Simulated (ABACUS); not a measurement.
Ge: single-point calculation at one volume of an equation of state (part 2 of 2)

Continued. System: Ge (2 atoms in the cell). Method: Kohn-Sham DFT of a periodic cell, PBE, SG15 ONCV 1.2 PBE, no spin polarisation (ABACUS 3.10.1); cutoff 1360.57 eV, 10×10×10 k-mesh, fermi-dirac of 0.05 eV. The structure derives from a Materials Project entry. It belongs to a series of runs on one base structure; here: volume scaled by 0.94.

Geometry of the input (Å; fractional positions):
```
-2.5219  2.5219  1.3689
2.5219  -2.5219  1.3689
2.5219  2.5219  -1.3689
Ge 0.5000  0.5000  0.0000
Ge 0.2500  0.7500  0.5000
```

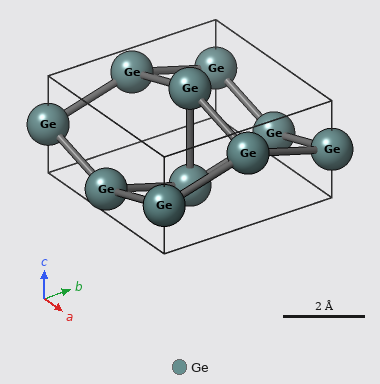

*The structure (ball-and-stick view of the cell 2 times as large as that of the calculation, set on its symmetry axes, seen at an oblique angle).*

What the program printed, continued
```
----------------------------------------------------------
 E_KohnSham     -283.1030453444      -3851.8145378362
 E_Harris       -284.3175817252      -3868.3391530434
 E_Fermi        1.1485906202         15.6273771045
----------------------------------------------------------

 LCAO ALGORITHM --------------- ION=   1  ELEC=   2--------------------------------

 Density error is 0.00668695375914
----------------------------------------------------------
     Energy           Rydberg                 eV
----------------------------------------------------------
 E_KohnSham     -283.1047714940      -3851.8380233060
 E_Harris       -283.1942462540      -3853.0553898700
 E_Fermi        1.1415111414         15.5310558531
----------------------------------------------------------

 LCAO ALGORITHM --------------- ION=   1  ELEC=   3--------------------------------

 Density error is 0.00180259554808
----------------------------------------------------------
     Energy           Rydberg                 eV
----------------------------------------------------------
 E_KohnSham     -283.1048026789      -3851.8384475983
 E_Harris       -283.0921841978      -3851.6667643550
 E_Fermi        1.1407798254         15.5211057893
----------------------------------------------------------

 LCAO ALGORITHM --------------- ION=   1  ELEC=   4--------------------------------

 Density error is 7.77403042355e-05
----------------------------------------------------------
     Energy           Rydberg                 eV
----------------------------------------------------------
 E_KohnSham     -283.1048032817      -3851.8384558007
 E_Harris       -283.1029398749      -3851.8131028494
 E_Fermi        1.1408558954         15.5221407743
----------------------------------------------------------

 LCAO ALGORITHM --------------- ION=   1  ELEC=   5--------------------------------

 Density error is 5.83436243519e-06
----------------------------------------------------------
     Energy           Rydberg                 eV
----------------------------------------------------------
 E_KohnSham     -283.1048032866      -3851.8384558674
 E_Harris       -283.1047643623      -3851.8379262743
 E_Fermi        1.1408860587         15.5225511665
----------------------------------------------------------

 LCAO ALGORITHM --------------- ION=   1  ELEC=   6--------------------------------

 Density error is 6.80194273166e-07
----------------------------------------------------------
     Energy           Rydberg                 eV
----------------------------------------------------------
 E_KohnSham     -283.1048032868      -3851.8384558691
 E_Harris       -283.1047743524      -3851.8380621973
 E_Fermi        1.1408869145         15.5225628108
----------------------------------------------------------

 LCAO ALGORITHM --------------- ION=   1  ELEC=   7--------------------------------

 Density error is 1.52325783631e-07
----------------------------------------------------------
     Energy           Rydberg                 eV
----------------------------------------------------------
 E_KohnSham     -283.1048032868      -3851.8384558694
 E_Harris       -283.1048124591      -3851.8385806653
 E_Fermi        1.1408872738         15.5225676989
----------------------------------------------------------

 LCAO ALGORITHM --------------- ION=   1  ELEC=   8--------------------------------

 Density error is 1.02276373303e-08
----------------------------------------------------------
     Energy           Rydberg                 eV
----------------------------------------------------------
 E_KohnSham     -283.1048032867      -3851.8384558677
 E_KS(sigma->0) -283.1045961680      -3851.8356378734
 E_Harris       -283.1048036562      -3851.8384608954
 E_band         -7.8423760988        -106.7010008021
 E_one_elec     -76.3396755900       -1038.6545714960
 E_Hartree      56.9683157431        775.0936995694
 E_xc           -34.9804293943       -475.9331582486
 E_Ewald        -228.7525998081      -3112.3387897041
 E_entropy(-TS) -0.0004142374        -0.0056359884
 E_descf        0.0000000000         0.0000000000
 E_exx          0.0000000000         0.0000000000
 E_Fermi        1.1408872041         15.5225667511
----------------------------------------------------------

 charge density convergence is achieved
 final etot is -3851.8384559 eV
 EFERMI = 15.522566751 eV

 STATE ENERGY(eV) AND OCCUPATIONS    NSPIN == 1
 1/102 kpoint (Cartesian) = 0.0000 0.0000 0.0000 (1001 pws)
       1       -9.46401     0.00200000
       2       -9.40270     0.00200000
       3       -9.36984     0.00200000
       4       -9.36684     0.00200000
       5       -9.23606     0.00200000
       6       -9.23606     0.00200000
       7       -9.22859     0.00200000
       8       -9.22859     0.00200000
       9       -9.15882     0.00200000
      10       -9.08978     0.00200000
      11        1.60193     0.00200000
      12        11.6103     0.00200000
      13        12.9374     0.00200000
      14        12.9374     0.00200000
      15        18.6338    1.89341e-30
      16        23.6101    1.13136e-73
      17        23.6101    1.13136e-73
      18        24.1812    1.23918e-78

 2/102 kpoint (Cartesian) = 0.019826 0.0000 -0.036526 (998 pws)
       1       -9.45924      0.0160000
       2       -9.38719      0.0160000
       3       -9.36356      0.0160000
       4       -9.34792      0.0160000
       5       -9.24844      0.0160000
       6       -9.24628      0.0160000
       7       -9.22989      0.0160000
       8       -9.22952      0.0160000
       9       -9.16152      0.0160000
      10       -9.09474      0.0160000
      11        1.85319      0.0160000
      12        11.1538      0.0160000
      13        12.9310      0.0160000
      14        13.8730      0.0160000
      15        19.1316    7.18971e-34
      16        21.9100    5.28908e-58
      17        22.3994    2.97099e-62
      18        23.1045    2.22896e-68

 3/102 kpoint (Cartesian) = 0.039652 0.0000 -0.073052 (1002 pws)
       1       -9.44511      0.0160000
       2       -9.35117      0.0160000
       3       -9.34733      0.0160000
       4       -9.31001      0.0160000
       5       -9.27263      0.0160000
       6       -9.25209      0.0160000
       7       -9.24060      0.0160000
       8       -9.23904      0.0160000
       9       -9.16924      0.0160000
      10       -9.10689      0.0160000
      11        2.62129      0.0160000
      12        10.7721      0.0160000
      13        12.9987      0.0160000
      14        15.6103     0.00235759
      15        18.4257    9.71856e-28
      16        19.5178    3.17580e-37
      17        20.4206    4.57515e-45
      18        21.6509    9.41728e-56

 4/102 kpoint (Cartesian) = 0.059478 0.0000 -0.10958 (1002 pws)
       1       -9.42731      0.0160000
       2       -9.33211      0.0160000
       3       -9.32709      0.0160000
       4       -9.30699      0.0160000
       5       -9.29257      0.0160000
       6       -9.25687      0.0160000
       7       -9.23668      0.0160000
       8       -9.20914      0.0160000
       9       -9.18077      0.0160000
      10       -9.12214      0.0160000
      11        3.90007      0.0160000
      12        10.7604      0.0160000
      13        13.2648      0.0160000
      14        14.7368      0.0160000
      15        16.7690    2.38640e-13
      16        18.1188    4.50749e-25
      17        20.1678    7.18158e-43
      18        20.5822    1.80500e-46

 5/102 kpoint (Cartesian) = 0.079304 0.0000 -0.14610 (1004 pws)
       1       -9.41317      0.0160000
       2       -9.33810      0.0160000
       3       -9.33698      0.0160000
       4       -9.31578      0.0160000
       5       -9.28625      0.0160000
       6       -9.27093      0.0160000
       7       -9.19826      0.0160000
       8       -9.19327      0.0160000
       9       -9.16852      0.0160000
      10       -9.13591      0.0160000
      11        5.64776      0.0160000
      12        10.3978      0.0160000
      13        12.5252      0.0160000
      14        13.7091      0.0160000
      15        14.7034      0.0160000
      16        18.5704    5.38681e-29
      17        19.3480    9.47339e-36
      18        20.7360    8.33496e-48

 6/102 kpoint (Cartesian) = 0.099130 0.19826 0.18263 (971 pws)
       1       -9.40624     0.00800000
       2       -9.35239     0.00800000
       3       -9.34432     0.00800000
       4       -9.31193     0.00800000
       5       -9.27814     0.00800000
       6       -9.27647     0.00800000
       7       -9.19960     0.00800000
       8       -9.17131     0.00800000
       9       -9.16731     0.00800000
      10       -9.13623     0.00800000
      11        7.25490     0.00800000
      12        8.78915     0.00800000
      13        12.9193     0.00800000
      14        13.3035     0.00800000
      15        13.9888     0.00800000
      16        17.8608    3.91919e-23
      17        19.2843    1.69388e-35
      18        21.3703    1.28857e-53

[... levels at 96 further k points ...]

 correction force for each atom along direction 1 is -2.93829e-08
 correction force for each atom along direction 2 is 3.37390e-08
 correction force for each atom along direction 3 is 3.58931e-08
------------------------------------------------------------------------------------------
 TOTAL-FORCE (eV/Angstrom)
------------------------------------------------------------------------------------------
                       Ge1         0.0000000000         0.0000000000         0.0000000000
                       Ge2         0.0000000000         0.0000000000         0.0000000000
------------------------------------------------------------------------------------------

----------------------------------------------------------------
 TOTAL-STRESS (KBAR)
----------------------------------------------------------------
        98.7629851968         0.0000000000         0.0000000000
         0.0000000000        98.7629851968        -0.0000000000
         0.0000000000        -0.0000000000       101.9145235440
----------------------------------------------------------------
 TOTAL-PRESSURE: 99.813498 KBAR

 --------------------------------------------
 !FINAL_ETOT_IS -3851.8384558676571032 eV
 --------------------------------------------
```

Standard output
```
ABACUS v3.10.1

               Atomic-orbital Based Ab-initio Computation at UStc

%%%%%%%%%%%%%%%%%%%%%%%%%%%%%%%%%%%%%%%%%%%%%%%%%%%%%%%%%%%%%%%%%%%%%%%%%%%%%%%%%%%%%%%%%%%%%%%%%%%%%%%%%
 Warning: the number of valence electrons in pseudopotential > 4 for Ge: [Ar] 3d10 4s2 4p2
 Pseudopotentials with additional electrons can yield (more) accurate outcomes, but may be less efficient.
 If you're confident that your chosen pseudopotential is appropriate, you can safely ignore this warning.
%%%%%%%%%%%%%%%%%%%%%%%%%%%%%%%%%%%%%%%%%%%%%%%%%%%%%%%%%%%%%%%%%%%%%%%%%%%%%%%%%%%%%%%%%%%%%%%%%%%%%%%%%

 UNIFORM GRID DIM        : 45 * 45 * 45
 UNIFORM GRID DIM(BIG)   : 15 * 15 * 15
 ---------------------------------------------------------
 Self-consistent calculations for electrons
 ---------------------------------------------------------
 SPIN    KPOINTS         PROCESSORS  THREADS     NBASE
 1       102             4           4           68
 ---------------------------------------------------------
 Use Systematically Improvable Atomic bases
 ---------------------------------------------------------
 ELEMENT ORBITALS        NBASE       NATOM       XC
 Ge      3s3p3d1f-7au    34          2
 ---------------------------------------------------------
 Initial plane wave basis and FFT box
 ---------------------------------------------------------
 -------------------------------------------
 SELF-CONSISTENT :
 -------------------------------------------
 START CHARGE      : atomic
 ITER       ETOT/eV          EDIFF/eV         DRHO
 GE1     -3.85181454e+03   0.00000000e+00   2.2816e-02
 GE2     -3.85183802e+03  -2.34854698e-02   6.6870e-03
 GE3     -3.85183845e+03  -4.24292265e-04   1.8026e-03
 GE4     -3.85183846e+03  -8.20241131e-06   7.7740e-05
 GE5     -3.85183846e+03  -6.67354285e-08   5.8344e-06
 GE6     -3.85183846e+03  -1.66975849e-09   6.8019e-07
 GE7     -3.85183846e+03  -3.27145827e-10   1.5233e-07
 GE8     -3.85183846e+03   1.76797958e-09   1.0228e-08
----------------------------------------------------------------
 TOTAL-STRESS (KBAR)
----------------------------------------------------------------
        98.7629851968         0.0000000000         0.0000000000
         0.0000000000        98.7629851968        -0.0000000000
         0.0000000000        -0.0000000000       101.9145235440
----------------------------------------------------------------
 TOTAL-PRESSURE: 99.813498 KBAR
```
